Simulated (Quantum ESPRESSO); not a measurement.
## Run report: Ti, geometry relaxation (part 2 of 2)

The same run, continued: Ti (Cmmm, 3 atoms in the cell); Kohn-Sham DFT of a periodic cell, PBEsol, GBRV 1.5 PBEsol, no spin polarisation (Quantum ESPRESSO 7.5); cutoff 612.26 eV, 6×6×8 k-mesh, fermi-dirac of 0.05 eV. The structure derives from a Materials Project entry.

Geometry of the input (Å; fractional positions):
```
4.6130  0.0000  0.0000
-2.3065  3.9555  0.0000
0.0000  0.0000  2.8262
Ti 0.6667  0.3333  0.5000
Ti 0.3333  0.6667  0.5000
Ti 0.0000  0.0000  0.0000
```

The program's output, continued
```
   -43.2400 -42.9730 -42.8760 -19.8134 -19.7796 -19.6310 -19.5969 -19.5495
   -19.4776 -19.4518 -19.1124 -19.0147  10.9905  11.0608  11.5081  12.0491
    12.1903  12.6878  13.8760  14.2670  14.3756  14.4182  15.7407  16.3955
    16.4149  16.4284

          k = 0.0000-0.5831 0.0000 (  1786 PWs)   bands (ev):

   -43.2971 -43.0086 -42.9547 -19.8936 -19.7089 -19.5161 -19.4589 -19.3095
   -19.1890 -19.1485 -19.1096 -19.0442   9.6546   9.7712  10.6993  12.9190
    12.9346  12.9690  13.3770  13.7999  14.3236  14.3919  15.2453  15.3494
    15.9478  16.4953

          k = 0.0000-0.5831 0.2040 (  1794 PWs)   bands (ev):

   -43.2888 -43.0001 -42.9466 -19.8691 -19.7069 -19.5354 -19.4670 -19.3491
   -19.2111 -19.1834 -19.1768 -19.0381   9.9130  10.0328  10.9548  12.8733
    13.0099  13.1083  13.4424  13.4891  13.8748  14.4456  15.1053  15.3428
    16.0821  16.1787

          k = 0.0000-0.5831 0.4081 (  1776 PWs)   bands (ev):

   -43.2686 -42.9795 -42.9270 -19.8026 -19.7156 -19.6366 -19.4937 -19.3903
   -19.3396 -19.3341 -19.1764 -19.0234  10.4594  10.6137  11.5902  12.5089
    12.6668  13.0060  13.3793  13.5847  14.2535  14.2896  15.0895  15.6709
    15.8436  16.1629

          k = 0.0000-0.5831 0.6121 (  1760 PWs)   bands (ev):

   -43.2484 -42.9588 -42.9072 -19.7757 -19.7605 -19.7125 -19.5439 -19.4987
   -19.4292 -19.3802 -19.1688 -19.0086  10.7941  11.0789  11.8496  12.3244
    12.3330  12.7969  13.6835  13.7568  14.2965  14.4699  15.4544  16.0767
    16.0939  16.3739

          k = 0.0000-0.5831-0.8161 (  1764 PWs)   bands (ev):

   -43.2399 -42.9502 -42.8990 -19.8362 -19.7937 -19.6313 -19.6085 -19.5624
   -19.4507 -19.3759 -19.1657 -19.0024  10.8526  11.2316  11.6164  12.1812
    12.6574  12.7085  13.7038  14.1213  14.2636  14.3325  15.5102  16.1995
    16.4682  16.7289

          k = 0.1667 0.0972 0.0000 (  1778 PWs)   bands (ev):

   -43.3074 -43.0487 -42.9033 -19.8008 -19.7710 -19.5654 -19.5383 -19.3373
   -19.1521 -19.0947 -19.0775 -19.0375   7.5522  11.3400  11.9424  12.4327
    12.4916  13.1926  13.5039  13.9915  14.3572  14.7714  14.8629  14.8849
    15.6944  15.7604

          k = 0.1667 0.0972 0.2040 (  1770 PWs)   bands (ev):

   -43.2976 -43.0416 -42.8953 -19.7817 -19.7558 -19.5625 -19.5360 -19.4023
   -19.2293 -19.1424 -19.0869 -19.0368   7.8928  11.6227  11.9731  12.3228
    12.3759  12.8637  13.8121  14.2161  14.3484  14.6963  14.7162  14.9063
    15.8628  15.8661

          k = 0.1667 0.0972 0.4081 (  1764 PWs)   bands (ev):

   -43.2739 -43.0246 -42.8758 -19.7314 -19.7224 -19.5612 -19.5532 -19.5329
   -19.3992 -19.2970 -19.0778 -19.0356   8.8224  11.8034  11.9686  11.9874
    12.3125  12.3216  14.3487  14.3756  14.5266  14.5979  15.0572  15.1964
    16.0239  16.0589

          k = 0.1667 0.0972 0.6121 (  1776 PWs)   bands (ev):

   -43.2500 -43.0076 -42.8562 -19.7318 -19.6831 -19.6689 -19.5670 -19.5619
   -19.5111 -19.4480 -19.0711 -19.0348  10.0731  11.4813  11.5162  11.7231
    11.9555  12.5033  14.2935  14.3526  14.4491  14.5621  16.0773  16.2100
    16.2113  16.6163

          k = 0.1667 0.0972-0.8161 (  1786 PWs)   bands (ev):

   -43.2401 -43.0005 -42.8480 -19.7734 -19.7324 -19.6307 -19.5816 -19.5657
   -19.5319 -19.5082 -19.0687 -19.0347  10.9808  11.2549  11.3269  11.6444
    11.8200  12.1475  14.1881  14.4741  14.4794  14.5017  16.2529  16.3265
    16.3341  16.7237

          k = 0.1667 0.2916 0.0000 (  1776 PWs)   bands (ev):

   -43.3021 -43.0346 -42.9231 -19.8187 -19.8088 -19.5315 -19.4440 -19.3240
   -19.1680 -19.1525 -19.0908 -19.0384   8.1584  11.0282  11.3475  12.3077
    12.9088  13.1203  13.7730  13.8707  14.0312  14.6779  14.7019  15.1906
    16.0807  16.1476

          k = 0.1667 0.2916 0.2040 (  1773 PWs)   bands (ev):

   -43.2931 -43.0269 -42.9150 -19.8025 -19.7893 -19.5393 -19.4462 -19.3920
   -19.2254 -19.1563 -19.1493 -19.0350   8.4773  11.2875  11.4993  12.3460
    12.7829  12.8506  13.8695  13.9667  14.0446  14.4563  14.7956  15.1617
    16.0861  16.2193

          k = 0.1667 0.2916 0.4081 (  1779 PWs)   bands (ev):

   -43.2712 -43.0082 -42.8953 -19.7700 -19.7367 -19.5905 -19.5221 -19.4564
   -19.3687 -19.3114 -19.1289 -19.0268   9.3187  11.6508  11.7052  12.1273
    12.4999  12.5579  13.9747  14.0235  14.2994  14.4946  15.1384  15.2986
    15.9733  16.2198

          k = 0.1667 0.2916 0.6121 (  1776 PWs)   bands (ev):

   -43.2492 -42.9894 -42.8755 -19.7769 -19.7133 -19.6742 -19.5736 -19.4822
   -19.4709 -19.4572 -19.1112 -19.0183  10.3421  11.3818  11.6629  11.8748
    12.1683  12.7040  13.8773  14.2048  14.4031  14.5489  15.5971  15.9937
    16.4028  16.6449

          k = 0.1667 0.2916-0.8161 (  1778 PWs)   bands (ev):

   -43.2400 -42.9816 -42.8673 -19.8100 -19.7664 -19.6453 -19.5646 -19.5165
   -19.5092 -19.4959 -19.1041 -19.0148  11.0133  11.0215  11.5911  11.9140
    12.0295  12.5130  14.0407  14.1445  14.4442  14.6533  15.6340  16.0712
    16.6118  16.7417

          k = 0.1667 0.4859 0.0000 (  1778 PWs)   bands (ev):

   -43.2974 -43.0088 -42.9543 -19.8464 -19.7522 -19.5847 -19.3786 -19.3103
   -19.2185 -19.1462 -19.1112 -19.0303   9.2069  10.3454  10.6900  12.7444
    12.9386  13.2690  13.5541  13.6437  13.9536  14.5459  14.9135  15.4770
    15.7492  16.4771

          k = 0.1667 0.4859 0.2040 (  1781 PWs)   bands (ev):

   -43.2890 -43.0004 -42.9461 -19.8266 -19.7431 -19.5956 -19.3959 -19.3543
   -19.2138 -19.2062 -19.1766 -19.0246   9.4892  10.5973  10.9374  12.8258
    12.8822  13.1767  13.4738  13.5534  13.8846  14.3855  14.8968  15.4994
    15.7726  16.4209

          k = 0.1667 0.4859 0.4081 (  1773 PWs)   bands (ev):

   -43.2688 -42.9802 -42.9261 -19.7828 -19.7279 -19.6540 -19.4822 -19.3860
   -19.3411 -19.3273 -19.1998 -19.0109  10.1617  11.0766  11.5004  12.3099
    12.8018  12.9340  13.4755  13.5943  14.2351  14.3379  14.8827  15.6884
    15.8472  16.3494

          k = 0.1667 0.4859 0.6121 (  1774 PWs)   bands (ev):

   -43.2484 -42.9599 -42.9061 -19.8111 -19.7452 -19.6904 -19.5409 -19.4697
   -19.4430 -19.3908 -19.1896 -18.9972  10.7173  11.2478  11.8129  12.1573
    12.5083  12.7548  13.3864  13.7920  14.3745  14.8803  15.0342  15.8062
    16.3891  16.7232

          k = 0.1667 0.4859-0.8161 (  1776 PWs)   bands (ev):

   -43.2399 -42.9515 -42.8978 -19.8577 -19.7789 -19.6740 -19.5520 -19.5208
   -19.4643 -19.4021 -19.1854 -18.9915  10.7926  11.3202  11.8050  12.1842
    12.3977  12.6476  13.6763  13.9301  14.1896  14.9222  15.2164  15.8301
    16.6900  16.7949

          k = 0.3333 0.1944 0.0000 (  1781 PWs)   bands (ev):

   -43.3006 -43.0297 -42.9298 -19.8721 -19.7536 -19.4897 -19.4682 -19.3198
   -19.1864 -19.1531 -19.0945 -19.0398   8.4354  10.8405  11.0874  12.4249
    12.6301  13.3948  13.7230  13.9150  14.0382  14.4861  14.9183  15.4163
    15.9985  16.1697

          k = 0.3333 0.1944 0.2040 (  1781 PWs)   bands (ev):

   -43.2918 -43.0217 -42.9216 -19.8489 -19.7443 -19.4948 -19.4832 -19.3778
   -19.2209 -19.1701 -19.1601 -19.0356   8.7437  11.0969  11.2608  12.4606
    12.5762  13.2903  13.6096  13.9180  14.0107  14.4315  14.8569  15.3514
    15.9364  16.2937

          k = 0.3333 0.1944 0.4081 (  1774 PWs)   bands (ev):

   -43.2704 -43.0024 -42.9020 -19.7861 -19.7337 -19.5879 -19.5124 -19.4492
   -19.3514 -19.3161 -19.1494 -19.0254   9.5399  11.3992  11.6678  12.2809
    12.5367  12.6490  13.7947  13.9455  14.3040  14.4059  15.0950  15.4402
    15.9916  16.2364

          k = 0.3333 0.1944 0.6121 (  1766 PWs)   bands (ev):

   -43.2489 -42.9831 -42.8822 -19.7694 -19.7271 -19.7021 -19.5516 -19.5028
   -19.4597 -19.4190 -19.1310 -19.0149  10.4526  11.2777  11.7358  12.0100
    12.1761  12.8089  13.8832  13.9400  14.3489  14.5399  15.6772  16.0911
    16.2043  16.4860

          k = 0.3333 0.1944-0.8161 (  1774 PWs)   bands (ev):

   -43.2400 -42.9750 -42.8740 -19.8114 -19.7789 -19.6311 -19.6044 -19.5485
   -19.4791 -19.4392 -19.1237 -19.0106  10.9893  11.0522  11.5184  12.0380
    12.1822  12.6783  13.8435  14.2410  14.3915  14.4426  15.7754  16.3758
    16.4129  16.4536

          k = 0.3333 0.3887 0.0000 (  1775 PWs)   bands (ev):

   -43.2975 -43.0112 -42.9517 -19.8520 -19.7469 -19.5808 -19.3719 -19.3107
   -19.2300 -19.1479 -19.1090 -19.0291   9.1962  10.3167  10.6990  12.7341
    12.9238  13.2438  13.5372  13.6757  14.0189  14.5362  14.9331  15.4907
    15.7623  16.4963

          k = 0.3333 0.3887 0.2040 (  1777 PWs)   bands (ev):

   -43.2891 -43.0029 -42.9435 -19.8321 -19.7381 -19.5918 -19.3925 -19.3523
   -19.2227 -19.2091 -19.1746 -19.0234   9.4785  10.5684  10.9448  12.8099
    12.8685  13.2093  13.4494  13.5465  13.9259  14.3910  14.9089  15.5223
    15.7783  16.3955

          k = 0.3333 0.3887 0.4081 (  1770 PWs)   bands (ev):

   -43.2688 -42.9826 -42.9236 -19.7873 -19.7240 -19.6511 -19.4840 -19.3798
   -19.3402 -19.3274 -19.2087 -19.0097  10.1520  11.0503  11.5060  12.3195
    12.7957  12.9295  13.4727  13.5748  14.2602  14.3575  14.8849  15.6861
    15.8726  16.3221

          k = 0.3333 0.3887 0.6121 (  1773 PWs)   bands (ev):

   -43.2484 -42.9623 -42.9037 -19.8101 -19.7448 -19.6906 -19.5439 -19.4671
   -19.4442 -19.3841 -19.1972 -18.9960  10.7132  11.2342  11.8246  12.1499
    12.5028  12.7453  13.3860  13.7685  14.4000  14.8848  15.0498  15.7944
    16.4033  16.7395

          k = 0.3333 0.3887-0.8161 (  1770 PWs)   bands (ev):

   -43.2399 -42.9538 -42.8954 -19.8561 -19.7790 -19.6737 -19.5567 -19.5180
   -19.4673 -19.3933 -19.1925 -18.9902  10.7935  11.3112  11.8199  12.1681
    12.3802  12.6538  13.6679  13.8910  14.2202  14.9456  15.2182  15.8309
    16.6973  16.8109

          k = 0.3333 0.5831 0.0000 (  1777 PWs)   bands (ev):

   -43.2962 -42.9846 -42.9798 -19.7581 -19.7576 -19.7036 -19.3067 -19.2966
   -19.2788 -19.1320 -19.1291 -19.0161   9.9016  10.1643  10.1848  13.0164
    13.0170  13.2038  13.3983  13.6602  13.7074  14.8864  14.8888  14.9491
    16.1368  16.1519

          k = 0.3333 0.5831 0.2040 (  1782 PWs)   bands (ev):

   -43.2880 -42.9762 -42.9715 -19.7456 -19.7450 -19.7084 -19.3595 -19.2997
   -19.2825 -19.1948 -19.1912 -19.0103  10.1628  10.4340  10.4528  12.8223
    13.1670  13.1723  13.4866  13.5257  13.5293  14.6101  14.6259  15.4325
    16.1680  16.1719

          k = 0.3333 0.5831 0.4081 (  1764 PWs)   bands (ev):

   -43.2681 -42.9559 -42.9512 -19.7477 -19.7215 -19.7199 -19.4569 -19.3506
   -19.3445 -19.2954 -19.2796 -18.9962  10.6864  11.0571  11.0726  12.2079
    13.1657  13.1691  13.2638  13.2982  14.2316  14.4310  14.4703  16.0194
    16.1468  16.2297

          k = 0.3333 0.5831 0.6121 (  1772 PWs)   bands (ev):

   -43.2482 -42.9355 -42.9308 -19.8381 -19.7229 -19.7201 -19.5000 -19.4575
   -19.4511 -19.3115 -19.2945 -18.9821  10.7873  11.6078  11.6213  12.2188
    12.5942  12.6100  13.4549  13.4821  14.5008  14.5350  15.3148  15.5815
    16.5926  16.7827

          k = 0.3333 0.5831-0.8161 (  1760 PWs)   bands (ev):

   -43.2399 -42.9270 -42.9223 -19.8870 -19.7408 -19.7378 -19.5055 -19.4830
   -19.4764 -19.3184 -19.3014 -18.9762  10.6892  11.8935  11.8940  12.1947
    12.2326  12.3917  13.9749  13.9781  14.0880  14.1308  15.4122  16.0813
    16.6018  17.1810

          k = 0.3333 0.0000 0.0000 (  1781 PWs)   bands (ev):

   -43.3024 -43.0355 -42.9220 -19.8139 -19.8071 -19.5403 -19.4395 -19.3246
   -19.1769 -19.1526 -19.0901 -19.0315   8.1447  11.0116  11.3354  12.2904
    12.9390  13.1576  13.7947  13.8743  13.9660  14.6956  14.7070  15.2499
    16.0620  16.1295

          k = 0.3333 0.0000 0.2040 (  1770 PWs)   bands (ev):

   -43.2933 -43.0278 -42.9139 -19.7991 -19.7869 -19.5475 -19.4412 -19.3920
   -19.2266 -19.1580 -19.1554 -19.0286   8.4643  11.2670  11.4859  12.3316
    12.8110  12.8864  13.8777  13.9593  13.9901  14.4752  14.8170  15.2103
    16.0680  16.2191

          k = 0.3333 0.0000 0.4081 (  1771 PWs)   bands (ev):

   -43.2713 -43.0092 -42.8942 -19.7688 -19.7343 -19.5951 -19.5222 -19.4501
   -19.3712 -19.3097 -19.1385 -19.0215   9.3081  11.6264  11.6946  12.1320
    12.5305  12.5492  13.9774  13.9821  14.2991  14.5454  15.1558  15.2982
    15.9419  16.2173

          k = 0.3333 0.0000 0.6121 (  1770 PWs)   bands (ev):

   -43.2492 -42.9905 -42.8744 -19.7781 -19.7120 -19.6747 -19.5753 -19.4755
   -19.4752 -19.4517 -19.1210 -19.0142  10.3370  11.3751  11.6663  11.8589
    12.1847  12.6834  13.8898  14.1718  14.4385  14.5479  15.5808  15.9783
    16.3867  16.6585

          k = 0.3333 0.0000-0.8161 (  1782 PWs)   bands (ev):

   -43.2400 -42.9828 -42.8662 -19.8123 -19.7635 -19.6498 -19.5671 -19.5130
   -19.5112 -19.4848 -19.1141 -19.0112  11.0128  11.0186  11.6006  11.8982
    12.0408  12.4822  14.0799  14.1491  14.4103  14.6508  15.6078  16.0535
    16.6019  16.8002

          k =-0.5000-0.2916 0.0000 (  1788 PWs)   bands (ev):

   -43.2974 -43.0134 -42.9496 -19.8989 -19.7055 -19.4975 -19.4604 -19.3104
   -19.2075 -19.1515 -19.1058 -19.0410   9.6265   9.7398  10.7030  12.8993
    12.9033  12.9501  13.3671  13.8359  14.3856  14.4303  15.2720  15.3794
    15.9658  16.4931

          k =-0.5000-0.2916 0.2040 (  1786 PWs)   bands (ev):

   -43.2891 -43.0049 -42.9416 -19.8742 -19.7038 -19.5194 -19.4687 -19.3473
   -19.2156 -19.2000 -19.1728 -19.0349   9.8852  10.0019  10.9554  12.8512
    12.9924  13.0762  13.4280  13.5398  13.9211  14.4726  15.1289  15.3777
    16.0804  16.1719

          k =-0.5000-0.2916 0.4081 (  1772 PWs)   bands (ev):

   -43.2688 -42.9843 -42.9221 -19.8072 -19.7136 -19.6287 -19.4960 -19.3817
   -19.3430 -19.3287 -19.1931 -19.0201  10.4367  10.5848  11.5852  12.5314
    12.6478  12.9946  13.3685  13.5584  14.2997  14.3242  15.0975  15.7009
    15.8470  16.1743

          k =-0.5000-0.2916 0.6121 (  1756 PWs)   bands (ev):

   -43.2484 -42.9635 -42.9025 -19.7710 -19.7601 -19.7162 -19.5469 -19.4949
   -19.4327 -19.3666 -19.1841 -19.0052  10.7869  11.0565  11.8708  12.3060
    12.3188  12.7814  13.6417  13.7554  14.3335  14.4873  15.4907  16.0621
    16.0944  16.3925

          k =-0.5000-0.2916-0.8161 (  1760 PWs)   bands (ev):

   -43.2399 -42.9549 -42.8943 -19.8322 -19.7938 -19.6313 -19.6153 -19.5585
   -19.4542 -19.3617 -19.1805 -18.9991  10.8541  11.2150  11.6342  12.1560
    12.6345  12.7061  13.6567  14.1496  14.2300  14.3688  15.5562  16.2108
    16.5147  16.7369

          k =-0.5000-0.0972 0.0000 (  1776 PWs)   bands (ev):

   -43.2976 -43.0122 -42.9506 -19.8494 -19.7462 -19.5846 -19.3685 -19.3111
   -19.2353 -19.1480 -19.1085 -19.0266   9.1776  10.3257  10.6955  12.7199
    12.9360  13.2633  13.5272  13.6662  14.0298  14.5436  14.9378  15.4840
    15.7874  16.4647

          k =-0.5000-0.0972 0.2040 (  1775 PWs)   bands (ev):

   -43.2892 -43.0038 -42.9424 -19.8296 -19.7377 -19.5950 -19.3911 -19.3499
   -19.2285 -19.2097 -19.1739 -19.0212   9.4611  10.5764  10.9402  12.8033
    12.8800  13.2162  13.4618  13.5161  13.9316  14.4044  14.9185  15.5126
    15.7931  16.3937

          k =-0.5000-0.0972 0.4081 (  1774 PWs)   bands (ev):

   -43.2689 -42.9837 -42.9226 -19.7856 -19.7248 -19.6516 -19.4841 -19.3767
   -19.3416 -19.3245 -19.2152 -19.0080  10.1393  11.0555  11.4992  12.3178
    12.8108  12.9187  13.4702  13.5635  14.2630  14.3828  14.8857  15.6874
    15.8526  16.3300

          k =-0.5000-0.0972 0.6121 (  1773 PWs)   bands (ev):

   -43.2484 -42.9634 -42.9026 -19.8111 -19.7434 -19.6914 -19.5439 -19.4650
   -19.4462 -19.3780 -19.2040 -18.9947  10.7104  11.2339  11.8272  12.1358
    12.5035  12.7402  13.3966  13.7567  14.4192  14.8874  15.0357  15.7871
    16.3934  16.7404

          k =-0.5000-0.0972-0.8161 (  1768 PWs)   bands (ev):

   -43.2399 -42.9550 -42.8943 -19.8573 -19.7771 -19.6766 -19.5558 -19.5159
   -19.4683 -19.3871 -19.1994 -18.9892  10.7945  11.3113  11.8234  12.1643
    12.3670  12.6465  13.6721  13.9167  14.2061  14.9255  15.2241  15.8206
    16.6860  16.8409

     the Fermi energy is    13.3117 ev

!    total energy              =    -357.43672426 Ry
     estimated scf accuracy    <          1.2E-10 Ry
     smearing contrib. (-TS)   =      -0.00182346 Ry
     internal energy E=F+TS    =    -357.43490080 Ry

     The total energy is F=E-TS. E is the sum of the following terms:
     one-electron contribution =    -120.83189584 Ry
     hartree contribution      =      72.39596621 Ry
     xc contribution           =     -53.60858023 Ry
     ewald contribution        =    -255.39039093 Ry

     convergence has been achieved in  13 iterations

     negative rho (up, down):  1.590E-03 0.000E+00

     Forces acting on atoms (cartesian axes, Ry/au):

     atom    1 type  1   force =     0.00000000   -0.00022430    0.00000000
     atom    2 type  1   force =     0.00000000    0.00022430    0.00000000
     atom    3 type  1   force =     0.00000000    0.00000000    0.00000000

     Total force =     0.000317     Total SCF correction =     0.000000

     Computing stress (Cartesian axis) and pressure

     negative rho (up, down):  1.590E-03 0.000E+00
          total   stress  (Ry/bohr**3)                   (kbar)     P=      -46.34
  -0.00037137  -0.00000000   0.00000000          -54.63       -0.00        0.00
  -0.00000000  -0.00029877   0.00000000           -0.00      -43.95        0.00
   0.00000000   0.00000000  -0.00027491            0.00        0.00      -40.44

     BFGS Geometry Optimization
     Energy error            =      1.0E-07 Ry
     Gradient error          =      2.2E-04 Ry/Bohr

     bfgs converged in   1 scf cycles and   0 bfgs steps
     (criteria: energy <  1.0E-05 Ry, force <  4.0E-04 Ry/Bohr)

     End of BFGS Geometry Optimization

     Final energy             =    -357.4367242612 Ry
Begin final coordinates

ATOMIC_POSITIONS (bohr)
Ti               4.3586992073        2.4915803566        2.6704138158
Ti              -0.0000000005        4.9831607139        2.6704138158
Ti               0.0000000000        0.0000000000        0.0000000000
End final coordinates

=------------------------------------------------------------------------------=
   JOB DONE.
=------------------------------------------------------------------------------=
```

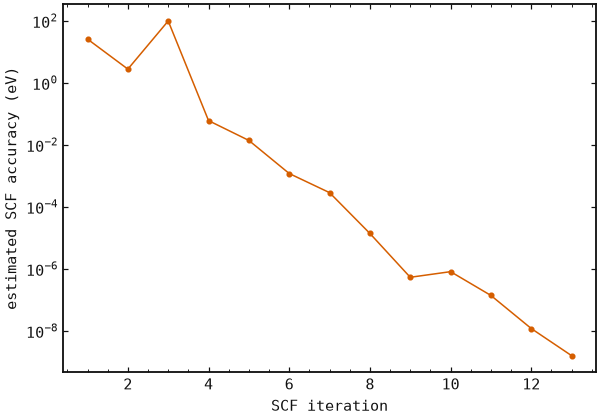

**Figure 1.** Convergence of the self-consistent field: estimated SCF accuracy against the iteration. The field takes 13 iterations in all.

The PBEsol relaxation behind this (3 atoms in its input) took 41 s of wall time on 2 MPI ranks of Arm Neoverse V1. Command: `OMP_NUM_THREADS=1 mpirun -n 2 pw.x -nk 2 -in pw.in > pw.out`. The host was shared with other jobs, which can slow a run.
